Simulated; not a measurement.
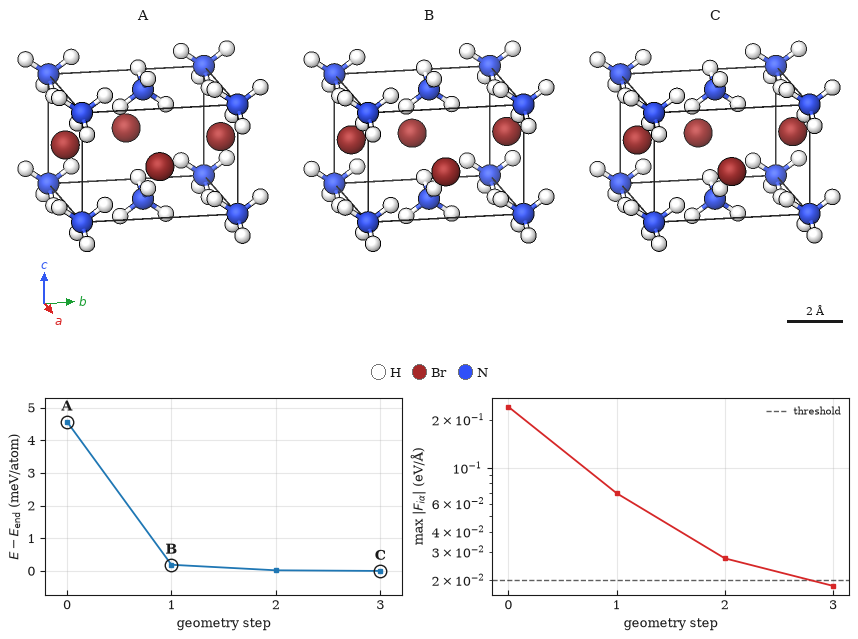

Frames of a relaxation of crystalline H4BrN (set up in P4/nmm), marked on the history of the run. A ball-and-stick model of the cell of the calculation, seen slightly off an axis.

The calculation used DFT, PBE, plane-wave PAW, default files, scalar-relativistic. Settings: plane-wave cutoff 420 eV; k-point mesh 5 × 5 × 7; occupations fermi dirac; smearing width 0.02 eV; no spin polarisation; atoms relaxed in a fixed cell; force threshold 0.02 eV/Å; at most 60 steps.

Describe the path.

The energy falls by 4.6 meV per atom in 3 geometry steps. The largest force component goes from 0.24 to 0.018 eV/Å. The largest moves, 0.19 Å, are those of Br atoms. By element the largest moves are Br 0.19 Å, H 0.01 Å. N stays in place. The cell stays as it was. Among the contacts that change: H–N 1.050 → 1.044 Å. The space group stays P4/nmm (No. 129). The run took 22 s on 1 thread of Arm Neoverse V1 (shared host), peak memory 0.42 GiB. From step 0 to 1: Br atoms move most (0.20 Å), energy −4.4 meV per atom. From step 1 to 3: energy −0.2 meV per atom.

```json
{"step": "0", "E − E(0), meV/atom": "0.00", "largest force component, eV/Å": "0.2408"}
{"step": "1", "E − E(0), meV/atom": "-4.38", "largest force component, eV/Å": "0.0696"}
{"step": "2", "E − E(0), meV/atom": "-4.55", "largest force component, eV/Å": "0.0273"}
{"step": "3", "E − E(0), meV/atom": "-4.57", "largest force component, eV/Å": "0.0184"}
```
